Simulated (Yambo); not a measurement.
# AlAs (F-43m) in Yambo: further runs

Runs on AlAs. Level: PBEsol. Tasks: optical spectrum, optical spectrum by the Bethe-Salpeter equation.

Program: Yambo 5.3.0. These are calculated values, not measurements. Logs are shortened: lines on timing, memory, paths and dates and some standing lists are left out, and cuts for length are marked.

### 1 The crystal as given

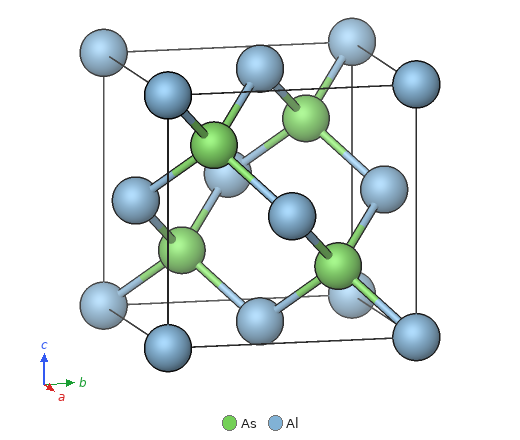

The structure, seen slightly off an axis (arsenic green, aluminium light blue).

### 2 Optical spectrum, PBEsol

Contents of optics0.in:

```
optics
chi
Chimod= "IP"
% BndsRnXd
 1 | 34 |
%
% LongDrXd
 1 | 0 | 0 |
%
% QpntsRXd
 1 | 1 |
%
% EnRngeXd
 0 | 20 | eV
%
% DmRngeXd
 0.1 | 0.1 | eV
%
ETStpsXd= 200
```

Contents of scf.in:

```
&CONTROL
  calculation = 'scf'
  prefix = 'pwscf'
  outdir = './tmp'
  pseudo_dir = './pseudo'
/
&SYSTEM
  ibrav = 0
  nat = 2
  ntyp = 2
  ecutwfc = 84
  nbnd = 15
  occupations = 'smearing'
  smearing = 'fd'
  degauss = 0.00367493
  force_symmorphic = .true.
/
&ELECTRONS
  conv_thr = 4d-10
  electron_maxstep = 120
  mixing_beta = 0.5
/
ATOMIC_SPECIES
As    74.9216 As.upf
Al    26.9815 Al.upf
CELL_PARAMETERS angstrom
   0.0000000000    2.8304000000    2.8304000000
   2.8304000000    0.0000000000    2.8304000000
   2.8304000000    2.8304000000    0.0000000000
ATOMIC_POSITIONS crystal
As     0.7500000000    0.7500000000    0.7500000000
Al     0.0000000000    0.0000000000    0.0000000000
K_POINTS automatic
10 10 10 0 0 0
```

Contents of nscf.in:

```
&CONTROL
  calculation = 'nscf'
  prefix = 'pwscf'
  outdir = './tmp'
  pseudo_dir = './pseudo'
/
&SYSTEM
  ibrav = 0
  nat = 2
  ntyp = 2
  ecutwfc = 84
  nbnd = 39
  occupations = 'fixed'
  force_symmorphic = .true.
/
&ELECTRONS
  conv_thr = 1d-08
  diago_full_acc = .true.
  diago_thr_init = 1d-06
/
ATOMIC_SPECIES
As    74.9216 As.upf
Al    26.9815 Al.upf
CELL_PARAMETERS angstrom
   0.0000000000    2.8304000000    2.8304000000
   2.8304000000    0.0000000000    2.8304000000
   2.8304000000    2.8304000000    0.0000000000
ATOMIC_POSITIONS crystal
As     0.7500000000    0.7500000000    0.7500000000
Al     0.0000000000    0.0000000000    0.0000000000
K_POINTS automatic
10 10 10 0 0 0
```

Potentials or basis: PseudoDojo 0.4.1 SR PBEsol standard.

Started as:

```console
$ OMP_NUM_THREADS=1 pw.x -in scf.in > scf.out
$ OMP_NUM_THREADS=1 pw.x -in nscf.in > nscf.out
$ cd tmp/pwscf.save; p2y; mv SAVE ../..; cd ../..
$ OMP_NUM_THREADS=1 yambo
$ OMP_NUM_THREADS=1 yambo -F optics0.in -J optics0 -C optics0_out
```

Yambo's report:

```text
[... sections 02.01 to 02.04 as in the set-up run ...]

[... 5 lines left out ...]
  [X] Bosonic    Temperature                        :  0.000000  0.000000 [eV K]
  [X] Finite Temperature mode                       : no
  [X] El. density                                   :  0.39692E+24 [cm-3]
  [X] Fermi Level                                   :  6.403586 [eV]

  [X] === Gaps and Widths ===
  [X] Conduction Band Min                           :  1.326357 [eV]
  [X] Valence Band Max                              :  0.000000 [eV]
  [X] Filled Bands                                  :   9
  [X] Empty Bands                                   :   10   39
  [X] Direct Gap                                    :  1.951141 [eV]
  [X] Direct Gap localized at k                     :  1
  [X] Indirect Gap                                  :  1.326357 [eV]
  [X] Indirect Gap between kpts                     :   1  31
  [X] Last valence band width                       :  2.803712 [eV]
  [X] 1st conduction band width                     :  2.724784 [eV]

 [03] Transferred momenta grid and indexing
 ==========================================

 IBZ Q-points                                      :   47
 BZ  Q-points                                      :  1000

 K/Q-points units:
 rlu = crystal or reduced units; cc = cartesian coordinates; iku = interal k-units

 Q [ 1]         [rlu]:  0.000000  0.000000  0.000000
 Q [ 2]         [rlu]: -0.40524E-17  0.28865E-17  0.10000
 Q [ 3]         [rlu]: -0.41918E-18 -0.41918E-18  0.20000
 Q [ 4]         [rlu]: -0.13755E-17 -0.13755E-17  0.30000
 Q [ 5]         [rlu]: -0.39837E-16 -0.12081E-16  0.40000
 Q [ 6]         [rlu]: -0.16211E-16 -0.16211E-16 -0.50000
 Q [ 7]         [rlu]: -0.97958E-17  0.10000      0.10000
 Q [ 8]         [rlu]: -0.14087E-16  0.10000      0.20000
 Q [ 9]         [rlu]: -0.14297E-16  0.10000      0.30000
 Q [10]         [rlu]: -0.13755E-17  0.10000      0.40000
 Q [11]         [rlu]:  0.70044E-16  0.10000      0.50000
 Q [12]         [rlu]: -0.16211E-16  0.10000     -0.40000
 Q [13]         [rlu]:  0.39837E-16  0.10000     -0.30000
 Q [14]         [rlu]:  0.13755E-17  0.10000     -0.20000
 Q [15]         [rlu]:  0.41918E-18  0.10000     -0.10000
[... 30 lines left out ...]
 Q [46]         [rlu]:  0.200000  0.400000 -0.300000
 Q [47]         [rlu]:  0.200000 -0.500000 -0.300000

 [WARNING] [Xd] User bands 1-34 break level degeneracy

 [04] Dipoles
 ============

  [04.01] Setup: observables and procedures
  =========================================

  [WF-Oscillators/G space/Transverse up loader] Normalization (few states)  min/max  :  0.34694E-17   1.0000

  [WR./optics0//ndb.dipoles]------------------------------------------------------
   Brillouin Zone Q/K grids (IBZ/BZ)                :    47  1000    47  1000
   RL vectors                                       :   5029 [WF]
   Fragmentation                                    : yes
   Electronic Temperature                           :  0.000000 [K]
   Bosonic    Temperature                           :  0.000000 [K]
   DIP band range                                   :    1   34
   DIP band range limits                            :   9  10
   DIP e/h energy range                             : -1.000000 -1.000000 [eV]
   RL vectors in the sum                            :   5029
   [r,Vnl] included                                 : yes
   Bands ordered                                    : yes
   Direct v evaluation                              : no
   Approach used                                    : G-space v
   Dipoles computed                                 : R V P [G-space]
   Wavefunctions                                    : Perdew, Burke & Ernzerhof SOL(X)+Perdew, Burke & Ernzerhof SOL(C)

  [WARNING] [r,Vnl^pseudo] included in position and velocity dipoles.

  [WARNING] In case H contains other non local terms, these are neglected

 [05] Optics
 ===========

 [X-CG] R(p) Tot o/o(of R):    8089  225000     100
```

o-optics0.eps_q1_ip:

```text
# Absorption @ Q(1):   1.00000000      0.00000000      0.00000000    [q->0 direction]
#
# [ X ] Hartree size                              :  1
# [GEN] GF Energies                               : Perdew, Burke & Ernzerhof SOL(X)+Perdew, Burke & Ernzerhof SOL(C)
# [GEN] Green`s Function                          : T-ordered
#
# [GEN] Gauge                                     : Length
# [GEN] [r,Vnl] included                          : yes
#
#    E[1] [eV]          Im(eps)            Re(eps)
#
        0.000000           0.219176           10.27694
        0.100503           0.219653           10.28262
        0.201005           0.221092           10.29971
        0.301508           0.223524           10.32840
        0.402010           0.227000           10.36897
        0.502513           0.231597           10.42187
[... 192 lines left out ...]
        19.89950           0.121125           0.359752
        20.00000           0.111728           0.370645
#
```

Run time: 96 s. Hardware: 1 thread of Arm Neoverse V2, shared host; peak memory 0.27 GiB.

What came out:

```yaml
Band_gap_on_the_k_mesh_mean-field_level: 1.33 eV, indirect (least direct gap 1.95 eV)
Absorption_peak: 4.12 eV
Electronic_dielectric_constant_along_the_field: 10.28
```

Dielectric function (along the field direction of the input):
```tsv
energy (eV)	real part	imaginary part
0.30	10.33	0.22
0.80	10.66	0.25
1.31	11.41	0.34
1.81	13.10	0.89
2.31	14.82	1.07
2.81	18.83	6.76
3.32	18.39	7.80
3.82	17.99	19.97
4.32	-4.18	18.84
4.82	-0.37	14.34
5.33	-3.43	17.19
5.83	-7.03	7.23
6.33	-3.86	6.46
6.83	-4.37	3.40
7.34	-3.33	4.67
7.84	-3.71	3.53
8.34	-3.79	1.90
8.84	-2.54	1.54
9.35	-2.39	1.70
9.85	-2.27	0.97
10.35	-1.60	0.96
10.85	-1.62	0.62
11.36	-0.97	0.59
11.86	-1.11	0.50
12.36	-0.69	0.44
12.86	-0.60	0.35
13.37	-0.45	0.41
13.87	-0.30	0.36
14.37	-0.22	0.33
14.87	-0.12	0.32
15.38	-0.10	0.34
15.88	-0.01	0.19
16.38	0.01	0.17
16.88	0.13	0.16
17.39	0.19	0.14
17.89	0.27	0.19
18.39	0.19	0.15
18.89	0.28	0.11
19.40	0.32	0.11
20.00	0.37	0.11
```

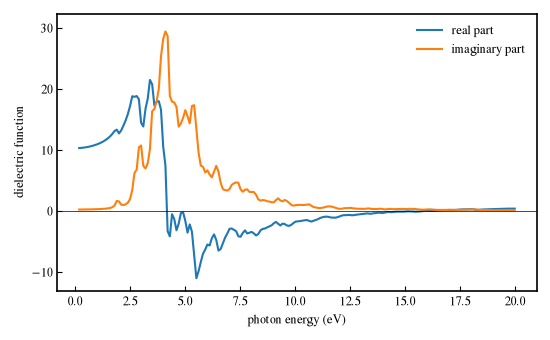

The dielectric function.

Caveat: independent-particle spectra lack excitons.

### 3 Optical spectrum, PBEsol

Contents of optics1.in:

```
optics
chi
Chimod= "HARTREE"
% BndsRnXd
 1 | 34 |
%
NGsBlkXd= 3 Ry
% LongDrXd
 1 | 0 | 0 |
%
% QpntsRXd
 1 | 1 |
%
% EnRngeXd
 0 | 20 | eV
%
% DmRngeXd
 0.1 | 0.1 | eV
%
ETStpsXd= 200
```

scf.in is that of step 2.

nscf.in is that of step 2.

Potentials or basis: PseudoDojo 0.4.1 SR PBEsol standard.

Started as:

```console
$ OMP_NUM_THREADS=1 pw.x -in scf.in > scf.out
$ OMP_NUM_THREADS=1 pw.x -in nscf.in > nscf.out
$ cd tmp/pwscf.save; p2y; mv SAVE ../..; cd ../..
$ OMP_NUM_THREADS=1 yambo
$ OMP_NUM_THREADS=1 yambo -F optics1.in -J optics1 -C optics1_out
```

Yambo's report:

```text
[... sections 02.01 to 02.04 as in the set-up run ...]

[... 5 lines left out ...]
  [X] Bosonic    Temperature                        :  0.000000  0.000000 [eV K]
  [X] Finite Temperature mode                       : no
  [X] El. density                                   :  0.39692E+24 [cm-3]
  [X] Fermi Level                                   :  6.403586 [eV]

  [X] === Gaps and Widths ===
  [X] Conduction Band Min                           :  1.326357 [eV]
  [X] Valence Band Max                              :  0.000000 [eV]
  [X] Filled Bands                                  :   9
  [X] Empty Bands                                   :   10   39
  [X] Direct Gap                                    :  1.951141 [eV]
  [X] Direct Gap localized at k                     :  1
  [X] Indirect Gap                                  :  1.326357 [eV]
  [X] Indirect Gap between kpts                     :   1  31
  [X] Last valence band width                       :  2.803712 [eV]
  [X] 1st conduction band width                     :  2.724784 [eV]

 [03] Transferred momenta grid and indexing
 ==========================================

 IBZ Q-points                                      :   47
 BZ  Q-points                                      :  1000

 K/Q-points units:
 rlu = crystal or reduced units; cc = cartesian coordinates; iku = interal k-units

 Q [ 1]         [rlu]:  0.000000  0.000000  0.000000
 Q [ 2]         [rlu]: -0.40524E-17  0.28865E-17  0.10000
 Q [ 3]         [rlu]: -0.41918E-18 -0.41918E-18  0.20000
 Q [ 4]         [rlu]: -0.13755E-17 -0.13755E-17  0.30000
 Q [ 5]         [rlu]: -0.39837E-16 -0.12081E-16  0.40000
 Q [ 6]         [rlu]: -0.16211E-16 -0.16211E-16 -0.50000
 Q [ 7]         [rlu]: -0.97958E-17  0.10000      0.10000
 Q [ 8]         [rlu]: -0.14087E-16  0.10000      0.20000
 Q [ 9]         [rlu]: -0.14297E-16  0.10000      0.30000
 Q [10]         [rlu]: -0.13755E-17  0.10000      0.40000
 Q [11]         [rlu]:  0.70044E-16  0.10000      0.50000
 Q [12]         [rlu]: -0.16211E-16  0.10000     -0.40000
 Q [13]         [rlu]:  0.39837E-16  0.10000     -0.30000
 Q [14]         [rlu]:  0.13755E-17  0.10000     -0.20000
 Q [15]         [rlu]:  0.41918E-18  0.10000     -0.10000
[... 30 lines left out ...]
 Q [46]         [rlu]:  0.200000  0.400000 -0.300000
 Q [47]         [rlu]:  0.200000 -0.500000 -0.300000

 [WARNING] [Xd] User bands 1-34 break level degeneracy

 [04] Dipoles
 ============

  [04.01] Setup: observables and procedures
  =========================================

  [WF-Oscillators/G space/Transverse up loader] Normalization (few states)  min/max  :  0.34694E-17   1.0000

  [WR./optics1//ndb.dipoles]------------------------------------------------------
   Brillouin Zone Q/K grids (IBZ/BZ)                :    47  1000    47  1000
   RL vectors                                       :   5029 [WF]
   Fragmentation                                    : yes
   Electronic Temperature                           :  0.000000 [K]
   Bosonic    Temperature                           :  0.000000 [K]
   DIP band range                                   :    1   34
   DIP band range limits                            :   9  10
   DIP e/h energy range                             : -1.000000 -1.000000 [eV]
   RL vectors in the sum                            :   5029
   [r,Vnl] included                                 : yes
   Bands ordered                                    : yes
   Direct v evaluation                              : no
   Approach used                                    : G-space v
   Dipoles computed                                 : R V P [G-space]
   Wavefunctions                                    : Perdew, Burke & Ernzerhof SOL(X)+Perdew, Burke & Ernzerhof SOL(C)

  [WARNING] [r,Vnl^pseudo] included in position and velocity dipoles.

  [WARNING] In case H contains other non local terms, these are neglected

 [05] Optics
 ===========

 [X-CG] R(p) Tot o/o(of R):    8089  225000     100
```

Run time: 1.8 min. Hardware: 1 thread of Arm Neoverse V2, shared host; peak memory 0.6 GiB.

Results:

| Property | Result |
| --- | --- |
| Band gap on the k mesh, mean-field level | 1.33 eV, indirect (least direct gap 1.95 eV) |
| Absorption peak | 4.22 eV |
| Electronic dielectric constant along the field | 9.04 |
| Electronic dielectric constant along the field, independent particles | 10.28 |

Dielectric function (along the field direction of the input):
```csv
energy (eV),real part,imaginary part
0.30,9.09,0.18
0.90,9.46,0.22
1.61,10.71,0.41
2.31,12.80,0.90
3.02,12.31,9.50
3.62,14.29,13.24
4.32,-2.43,17.13
5.03,0.09,13.28
5.73,-7.43,7.91
6.33,-2.82,5.31
7.04,-2.36,3.01
7.74,-2.33,3.23
8.44,-2.88,2.02
9.05,-1.75,1.39
9.75,-2.07,1.90
10.45,-1.25,1.15
11.16,-1.13,0.57
11.76,-0.97,0.87
12.46,-0.56,0.52
13.17,-0.43,0.37
13.87,-0.19,0.36
14.47,-0.12,0.29
15.18,0.06,0.32
15.88,0.04,0.23
16.58,0.12,0.22
17.19,0.21,0.23
17.89,0.31,0.19
18.59,0.27,0.22
19.30,0.37,0.16
20.00,0.42,0.15
```

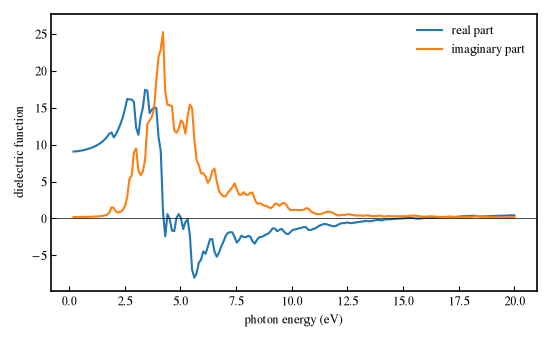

The dielectric function.

Caveat: these spectra lack excitons.

### 4 Optical spectrum, PBEsol

Contents of optics2.in:

```
optics
chi
tddft
Chimod= "ALDA"
% BndsRnXd
 1 | 34 |
%
NGsBlkXd= 3 Ry
% LongDrXd
 1 | 0 | 0 |
%
% QpntsRXd
 1 | 1 |
%
% EnRngeXd
 0 | 20 | eV
%
% DmRngeXd
 0.1 | 0.1 | eV
%
ETStpsXd= 200
FxcGRLc= 3 Ry
VXCRLvcs= 3 Ry
```

scf.in is that of step 3.

nscf.in is that of step 3.

Potentials or basis: PseudoDojo 0.4.1 SR PBEsol standard.

Started as:

```console
$ OMP_NUM_THREADS=1 pw.x -in scf.in > scf.out
$ OMP_NUM_THREADS=1 pw.x -in nscf.in > nscf.out
$ cd tmp/pwscf.save; p2y; mv SAVE ../..; cd ../..
$ OMP_NUM_THREADS=1 yambo
$ OMP_NUM_THREADS=1 yambo -F optics2.in -J optics2 -C optics2_out
```

Yambo's report:

```text
[... sections 02.01 to 02.04 as in the set-up run ...]

[... 5 lines left out ...]
  [X] Bosonic    Temperature                        :  0.000000  0.000000 [eV K]
  [X] Finite Temperature mode                       : no
  [X] El. density                                   :  0.39692E+24 [cm-3]
  [X] Fermi Level                                   :  6.403586 [eV]

  [X] === Gaps and Widths ===
  [X] Conduction Band Min                           :  1.326357 [eV]
  [X] Valence Band Max                              :  0.000000 [eV]
  [X] Filled Bands                                  :   9
  [X] Empty Bands                                   :   10   39
  [X] Direct Gap                                    :  1.951141 [eV]
  [X] Direct Gap localized at k                     :  1
  [X] Indirect Gap                                  :  1.326357 [eV]
  [X] Indirect Gap between kpts                     :   1  31
  [X] Last valence band width                       :  2.803712 [eV]
  [X] 1st conduction band width                     :  2.724784 [eV]

 [03] Transferred momenta grid and indexing
 ==========================================

 IBZ Q-points                                      :   47
 BZ  Q-points                                      :  1000

[... 60 lines left out ...]

  [WR./optics2//ndb.dipoles]------------------------------------------------------
   Brillouin Zone Q/K grids (IBZ/BZ)                :    47  1000    47  1000
   RL vectors                                       :   5029 [WF]
   Fragmentation                                    : yes
   Electronic Temperature                           :  0.000000 [K]
   Bosonic    Temperature                           :  0.000000 [K]
   DIP band range                                   :    1   34
   DIP band range limits                            :   9  10
   DIP e/h energy range                             : -1.000000 -1.000000 [eV]
   RL vectors in the sum                            :   5029
   [r,Vnl] included                                 : yes
   Bands ordered                                    : yes
   Direct v evaluation                              : no
   Approach used                                    : G-space v
   Dipoles computed                                 : R V P [G-space]
   Wavefunctions                                    : Perdew, Burke & Ernzerhof SOL(X)+Perdew, Burke & Ernzerhof SOL(C)

  [WARNING] [r,Vnl^pseudo] included in position and velocity dipoles.

  [WARNING] In case H contains other non local terms, these are neglected

 [05] Optics
 ===========

 [xc] Functional : Perdew, Burke & Ernzerhof SOL(X)+Perdew, Burke & Ernzerhof SOL(C)
 [xc] LIBXC used to calculate xc functional
  PP Number of Atomic Species                      :  2
  NLCC RL compoments                               :   31879
 [X-CG] R(p) Tot o/o(of R):    8089  225000     100
```

It took 1.8 min on 1 thread of Arm Neoverse V2, shared host; peak memory 0.6 GiB.

What came out:

| Item | Value |
| --- | --- |
| Band gap on the k mesh, mean-field level | 1.33 eV, indirect (least direct gap 1.95 eV) |
| Absorption peak | 4.12 eV |
| Electronic dielectric constant along the field | 9.82 |
| Electronic dielectric constant along the field, independent particles | 10.28 |

Dielectric function (along the field direction of the input):
| energy (eV) | real part | imaginary part |
| --- | --- | --- |
| 0.30 | 9.87 | 0.21 |
| 1.31 | 10.92 | 0.33 |
| 2.31 | 14.24 | 1.07 |
| 3.32 | 17.05 | 7.94 |
| 4.42 | -1.26 | 16.63 |
| 5.43 | -4.93 | 15.33 |
| 6.43 | -3.48 | 6.42 |
| 7.54 | -3.70 | 3.55 |
| 8.54 | -2.65 | 1.88 |
| 9.55 | -1.70 | 1.90 |
| 10.65 | -1.40 | 1.23 |
| 11.66 | -0.99 | 0.80 |
| 12.66 | -0.65 | 0.44 |
| 13.77 | -0.25 | 0.29 |
| 14.77 | -0.06 | 0.29 |
| 15.78 | -0.01 | 0.22 |
| 16.88 | 0.17 | 0.18 |
| 17.89 | 0.30 | 0.18 |
| 18.89 | 0.31 | 0.14 |
| 20.00 | 0.41 | 0.13 |

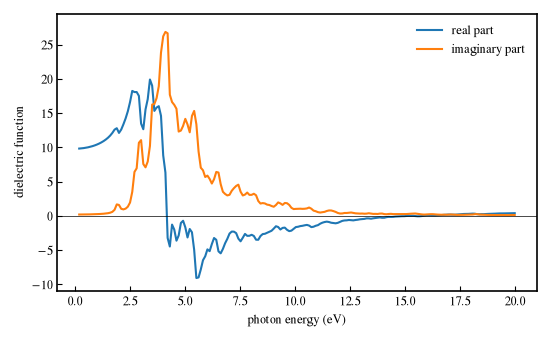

The dielectric function.

Caveat: the LDA kernel is used on GGA states, which is inconsistent by a few percent; these spectra lack excitons.

(Part 1 of 2 ends here.)
